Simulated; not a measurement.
# Run report: La₃Tl, single-point calculation

La₃Tl (Pm-3m, 4 atoms in the cell), computed with DFT PBE, scalar-relativistic, plane waves, PAW, no spin polarisation.

The structure derives from an entry of the Crystallography Open Database. Figures and captions count atoms from 1; the log counts them from 0 in places.

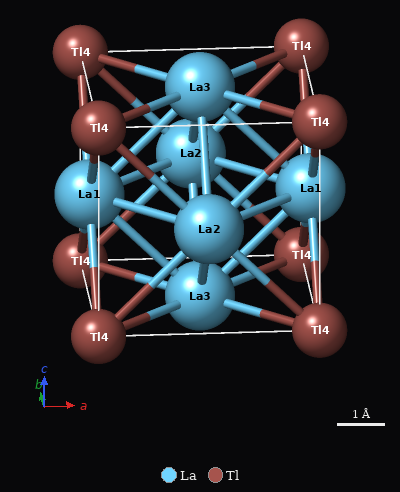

*The input geometry (ball-and-stick view of the cell of the calculation, seen at an oblique angle; atoms are numbered from 1 in the order of the input).*

Near neighbours in the crystal (not all of them lie inside the picture): La has 8 La at 3.39 Å and 4 Tl at 3.39 Å; Tl has 12 La at 3.39 Å.

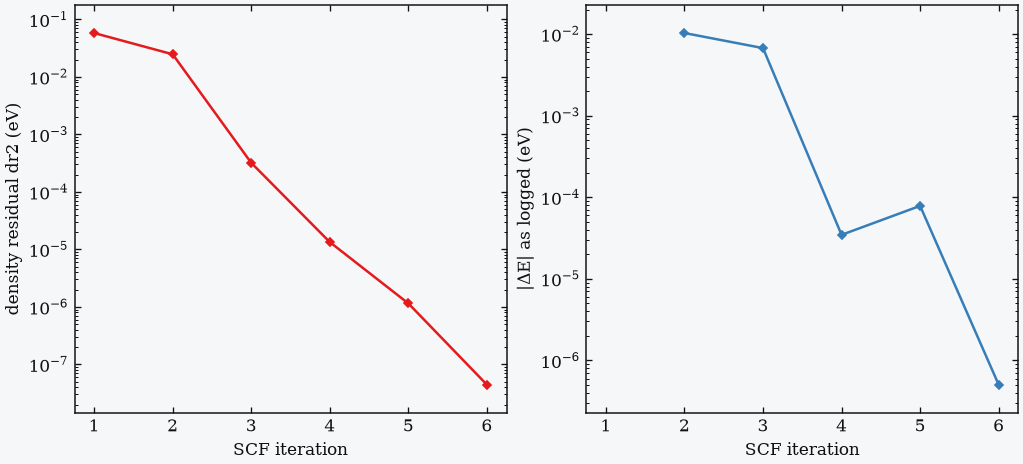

*Convergence of the self-consistent field: density residual dr2 and size of the energy change against the SCF iteration.*

The residual falls at every step.

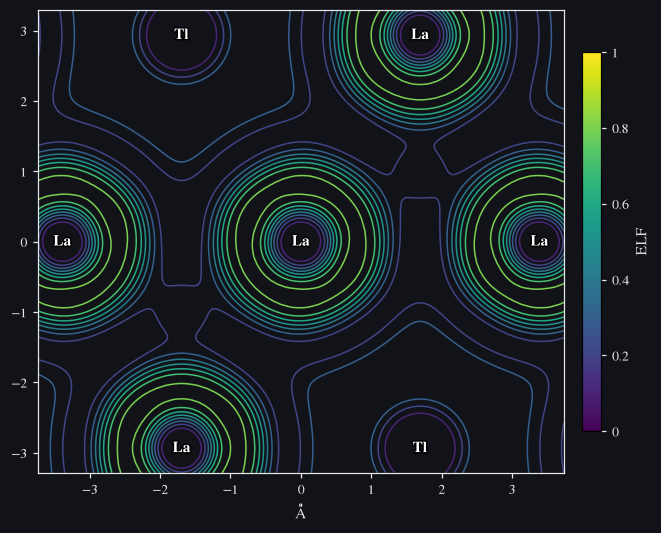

*Electron localisation function on the (111) plane of the conventional cell.*

Atoms in the plane: La and Tl. La–La (3.39 Å): the ELF is about 0.10 at the midpoint (no localised pair between them). La–Tl (3.39 Å): the ELF is about 0.20 at the midpoint (no localised pair between them). The strong features right at La lie inside the PAW spheres (semicore, d or f shells) and say nothing about bonding. The plotted fields are those of the smooth pseudo-waves, so they aren't physical inside the PAW spheres.

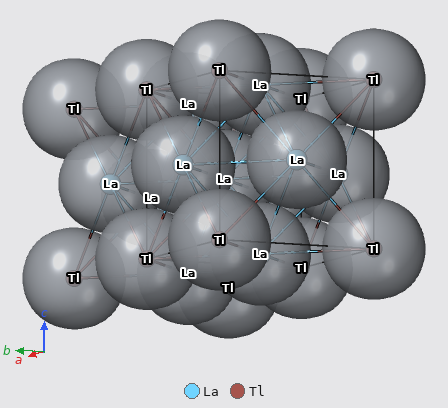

*Isosurface of the valence charge density (pseudo) at 0.2 e/Å³ (grey), seen at an oblique angle. Sticks mark near contacts. The outline is the cell set on symmetry axes.*

At this value the density breaks into separate islands; it holds about 80 % of the electrons treated as valence (semicore included). It is pinched off along the La–La (3.39 Å) and La–Tl (3.39 Å) contacts. On the grid the lowest density along these lines, outside the cores, is 0.15 e/Å³ (La–La, 3.39 Å) and 0.16 e/Å³ (La–Tl, 3.39 Å).

The input and output of the run follow.

The input
```yaml
crystal:
  lattice:
    - [4.7931772802, 0.0, 0.0]
    - [0.0, 4.7931772802, 0.0]
    - [0.0, 0.0, 4.7931772802]
  atoms:
    - { symbol: La, position: [0.0, 0.5, 0.5] }
    - { symbol: La, position: [0.5, 0.0, 0.5] }
    - { symbol: La, position: [0.5, 0.5, 0.0] }
    - { symbol: Tl, position: [0.0, 0.0, 0.0] }
basis:
  ecutwfc: 420
  fft_grid_basis: typed
kpoints:
  mp_grid: { grid: [8, 8, 8] }
hamiltonian:
  xc: pbe
  pseudopotentials: { kind: paw }
scf:
  occupations: { method: gaussian, width: 0.05 }
output:
  forces: true
  stress: true
  eigenvalues: true
  bader: true
  write_density: true
  volumetric_format: npy
  elf: true
```

Run as:
```bash
dft run input.yaml --threads 1 --pin off --max-ram 2560MiB --backend cpu --events-out ev --progress --plain --runs-dir out
```

Log
```
Engine: dft, aarch64-unknown-linux-gnu
Pseudopotentials: kind: paw
Pseudopotential: La, paw, valence charge 11, recommended cutoff 420 eV (normal), La.paw
Pseudopotential: Tl, paw, valence charge 13, recommended cutoff 420 eV (normal), Tl.paw
Functional definition: PBE
  parameter kappa = 0.804
  parameter beta = 0.06672455060314922
  exchange = pbe_x(kappa = kappa, mu = beta*pi^2/3)
  correlation = pbe_c(beta = beta)
Crystal: 4 atoms, lattice volume = 110.121 Å³
Basis set: ecut = 420 eV, 2109 PW (Γ), exchange–correlation on 72×72×72 points (8 copies of the dense FFT grid, shifted against one another)
Bands: 28, of which v1, the nominal top of the filled ones, is band 23 counted from 1 (22 counted from 0)
Symmetry: 48 space group operations
Space group: Pm-3m (ITA 221), of the structure as read, at distance tolerance 4.8e-5 Å
k-points: 35 of 512
Non-local potential: La, projectors of the file, l = 0: 3, l = 1: 2, l = 2: 2, l = 3: 3
Non-local potential: Tl, projectors of the file, l = 0: 2, l = 1: 2, l = 2: 2, l = 3: 1
PAW form: soft (Blöchl's): semilocal exchange-correlation on the pseudo side does not see the compensation charge
PAW one-centre angular grid: La, 590 points (default); XC on 64 Gauss nodes
PAW one-centre angular grid: Tl, 590 points (default); XC on 64 Gauss nodes
Initial density: superposition of atomic densities (neutral atoms: chi_scale 0, normalization atom), corrected by the library's trained network
Initial wavefunctions: pseudopotential atomic-orbital guess
Functional: x = pbe(κ = 0.804, μ = 0.2195149727645171), c = pbe(β = 0.06672455060314922)
SCF iter   1: F=—  HF=-30194.871151 eV  |F-HF|=—  |Δ(HF+E_count)|=         —  Δρ=4.63e-3  dr2=5.79e-2  ethr=1.77e-3  ⟨swp⟩=5.1  Hψ=4597  notcnv=0
preconditioner: auto → Kerker (q_TF=auto, 2.359 Å⁻¹)  [metal: Δε(μ)=0.034 eV  Ē_g=11.641 eV  σ=0.050 eV  W_gap=0.37  n_scr=26 (ndim 8)  ℏωp=22.4 eV  f_vac=0.000  D(μ)=4.17/eV (n_scr^D=26)]
SCF iter   2: F=—  HF=-30194.860857 eV  |F-HF|=—  |Δ(HF+E_count)|=   1.03e-2  Δρ=2.93e-3  dr2=2.47e-2  ethr=1.26e-4  ⟨swp⟩=1.9  Hψ=1388  notcnv=0  defer=6
SCF iter   3: F=—  HF=-30194.854126 eV  |F-HF|=—  |Δ(HF+E_count)|=   6.73e-3  Δρ=5.47e-4  dr2=3.20e-4  ethr=5.37e-5  ⟨swp⟩=3.8  Hψ=1943  notcnv=0  defer=6
SCF iter   4: F=—  HF=-30194.854091 eV  |F-HF|=—  |Δ(HF+E_count)|=   3.46e-5  Δρ=1.10e-4  dr2=1.34e-5  ethr=6.96e-7  ⟨swp⟩=2.7  Hψ=1654  notcnv=0  defer=6
SCF iter   5: F=—  HF=-30194.854013 eV  |F-HF|=—  |Δ(HF+E_count)|=   7.84e-5  Δρ=4.14e-5  dr2=1.15e-6  ethr=2.92e-8  ⟨swp⟩=2.4  Hψ=1677  notcnv=0  defer=8
SCF iter   6: F=-30194.854013 eV  HF=-30194.854013 eV  |F-HF|=9.49e-9  |Δ(HF+E_count)|=   5.04e-7  Δρ=6.81e-6  dr2=4.44e-8  ethr=2.17e-10  ⟨swp⟩=9.0  Hψ=4709  notcnv=0
SCF 1 converged in 6 iterations: F = -30194.854013 eV  dr2 = 4.44e-8
  greatest PAW one-centre occupation: 0.972 electrons in one spin orbital (limit 2), on the La atom at site 2 (counted from 0), in its partial waves of l = 0
SCF converged after 6 iterations
Free energy (F): -30194.854013 eV
Harris-Foulkes:  -30194.854013 eV  (|F-HF|=9.49e-9)
Internal energy: -30194.849503 eV  (E = F + TS)
E sigma→0 (E₀):  -30194.851758 eV
Entropy (-TS):   -0.004511 eV (-1.128 meV/atom)
Fermi energy:    14.293238 eV
--- Per-component energies (eV) ---
  E_band       = 36.197866
  E_kinetic    = 930.544017
  E_local      = -1569.950824  (includes V_loc(G=0)·N_el)
  E_nonlocal   = 600.963159
  E_hartree    = 566.926357
  E_xc         = -655.643135
  E_vxc        = -594.850202  (∫ρ·V_xc dr)
  E_paw        = -26414.351527  (= ΣΔE_a)
  E_vpaw       = -464.360144  (= ΣTr[D̂ρ^β])
  E_aug_tail   = 0.000034  (compensation charges beyond the density's cutoff)
  E_ewald      = -3653.337584
  E_smearing   = -0.004511  (= −TS)
  E_closure    = 0.000000  (closes the sum)
  Σ components = -30194.854013   (vs F -30194.854013, Δ=0.00e0)
--- Forces (eV/Å), atoms counted from 1 ---
  atom   1  La     0.00000000     0.00000000    -0.00000000
  atom   2  La     0.00000000    -0.00000000     0.00000000
  atom   3  La     0.00000000    -0.00000000    -0.00000000
  atom   4  Tl    -0.00000000     0.00000000    -0.00000000
  max |Σ_I F_I| component: 3.42e-29 eV/Å
--- Stress (GPa, compression-positive) ---
        9.623732      -0.000000       0.000000
        0.000000       9.623732       0.000000
       -0.000000       0.000000       9.623732
  P = ⅓ Tr σ = 9.6237 GPa (96.237 kbar)
--- Band table (eV; the first three rows and the last of 35) ---
  k-point 0: bands = ["-18.4405", "-17.8461", "-17.8461", "-2.9900", "-2.9900", "-2.9900", "-1.6581", "-1.6581", "-1.6581", "-0.9793", "-0.9793", "-0.9793", "3.0841", "3.0841", "3.0841", "3.0965", "3.0965", "6.9710", "11.3412", "13.2040", "13.2040", "13.2040", "13.3627", "13.3627", "15.2523", "15.2523", "15.2523", "15.8056"]
  k-point 1: bands = ["-18.4214", "-17.8671", "-17.8455", "-2.9531", "-2.9531", "-2.9351", "-1.6824", "-1.6824", "-1.6780", "-1.0866", "-1.0154", "-1.0154", "3.0848", "3.1034", "3.1034", "3.1056", "3.1130", "7.1154", "11.5325", "13.1819", "13.2294", "13.2863", "13.2863", "13.5361", "15.1063", "15.1656", "15.1656", "15.7626"]
  k-point 2: bands = ["-18.3678", "-17.9251", "-17.8443", "-2.8521", "-2.8521", "-2.7726", "-1.7567", "-1.7567", "-1.7255", "-1.3709", "-1.0978", "-1.0978", "3.0867", "3.1275", "3.1499", "3.1499", "3.1518", "7.4994", "12.0518", "12.5700", "13.2951", "13.4248", "13.4248", "14.0252", "15.1110", "15.1133", "15.1133", "15.6497"]
  k-point 34: bands = ["-18.0403", "-18.0403", "-18.0403", "-3.7014", "-2.8528", "-2.8528", "-2.8528", "-1.0393", "-1.0393", "-0.9587", "-0.9587", "-0.9587", "3.1001", "3.1001", "3.1001", "3.1761", "3.1761", "7.2443", "13.2380", "13.2380", "13.2380", "14.8487", "14.8487", "14.8487", "15.5983", "15.7425", "15.7425", "15.7425"]
--- Bader charges: 4 sites ---
  site symbol  charge [e]  shift [e]
     0     La      0.4673     0.0000
     1     La      0.4673     0.0000
     2     La      0.4673     0.0000
     3     Tl     -1.4019     0.0000
  estimated error of the sums over rays = 3.5e-4 e
```

Results in brief

```tsv
quantity	value
outcome	converged
space group (tolerance 0.01 Å)	Pm-3m (221)
electrons treated	46
free energy	−30194.8540 eV
Fermi energy	14.293 eV
gap on the k-point mesh	none (metallic)
pressure	9.62 GPa
largest force (length of the vector)	under 0.001 eV/Å
hardware	1 thread of Arm Neoverse N1, 98 GiB of memory available, shared host
wall time	35 s
peak memory	0.41 GiB
```

Notes

Spin–orbit coupling is left out, which matters for Tl. The cell is under a pressure of 9.6 GPa at this level, so it is not at its volume of zero pressure.
